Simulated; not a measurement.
Input structure:

```
CELL_PARAMETERS angstrom
3.47623 0.00000 0.00000
-1.73811 3.01050 0.00000
0.00000 0.00000 4.14808
ATOMIC_POSITIONS crystal
Cd 0.00000 0.00000 0.00000
O 0.33333 0.66667 0.75578
O 0.66667 0.33333 0.24422
```

**Characterise the structure given above.**

The stoichiometry is CdO₂. Symmetry: P-3m1 (No. 164), primitive hexagonal lattice. Structure type: cadmium iodide (CdI₂, 1T) type. The cell has 3 atoms, namely 1 Cd, 2 O. Each Cd atom is coordinated by six O in a distorted octahedral arrangement at 2.25 Å. Each O atom is coordinated by three Cd in a trigonal pyramidal arrangement at 2.25 Å. The contacts within bonding distance build CdO2 layers parallel to (001).

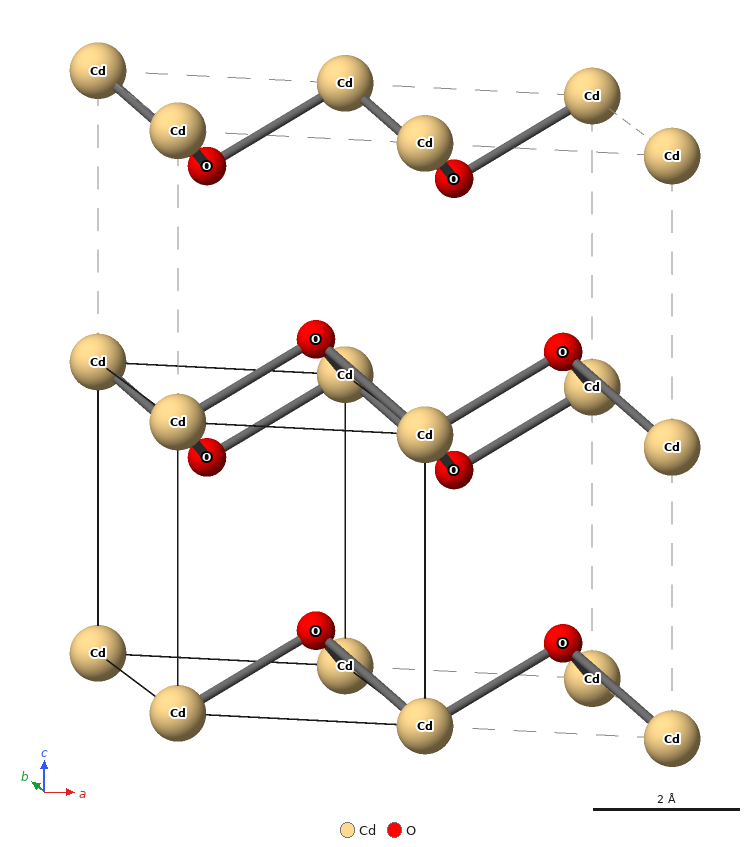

Structure drawing (ball-and-stick), viewed slightly off an axis. Shown are 2×1×2 repeats of the conventional unit cell, one of them outlined in solid lines.

It goes back to a structure listed in the Materials Project. Earlier steps of the study may have refined or changed the cell and positions. It was run through an electronic-structure code as a DFT input.

The r2SCAN single point behind this (6 atoms in its input) took 4.1 min of wall time on one thread of Arm Neoverse V2, with a peak memory of 1.3 GiB. Launch command: `dft run input.yaml --threads 1 --pin off --max-ram 2560MiB --backend cpu --events-out ev --progress --plain --runs-dir out`. The host was shared, so the time is rough. The program was a development build.
